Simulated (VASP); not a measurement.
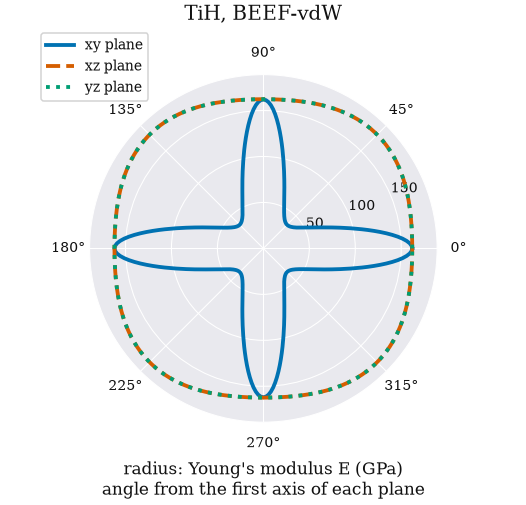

The picture above shows the Young's modulus as a function of direction in the xy, xz and yz planes for TiH, space group P4_2/mmc (No. 131).

The given structure:
```xyz
4
Lattice="2.9501 0.0000 0.0000 0.0000 2.9501 0.0000 0.0000 0.0000 4.5928" Properties=species:S:1:pos:R:3 pbc="T T T"
Ti    0.0000    1.4750    0.0000
Ti    1.4750    0.0000    2.2964
H     0.0000    0.0000    3.4446
H     0.0000    0.0000    1.1482
```

Method: plane-wave DFT, no spin polarisation; elastic constants in Voigt order on the axes of the given cell (VASP 6.6.1). Level: BEEF-vdW.

```csv
setting,value
k mesh,7×7×5
occupations,Gaussian
smearing width,0.05 eV
potentials,"VASP PAW PBE potentials, soft"
wave cutoff,480 eV
read at,relaxed cell
```

The cell shown is the relaxed one, at which the result was read.

### How anisotropic is Young's modulus?

Over all directions E runs from 36 to 175 GPa, a ratio of 4.8, a strong anisotropy.

### What is E along the Cartesian axes and along their diagonal?

E is 162 GPa along x, 162 GPa along y and 162 GPa along z, and 66 GPa along the body diagonal x + y + z.

Time and hardware: the BEEF-vdW elastic-constant run behind this (4 atoms in its input) needed 12 min on one MPI rank of Intel Xeon 6975P-C (Granite Rapids). Launch command: `mpirun -np 1 vasp_std > vasp.out`. The host was shared with other jobs.
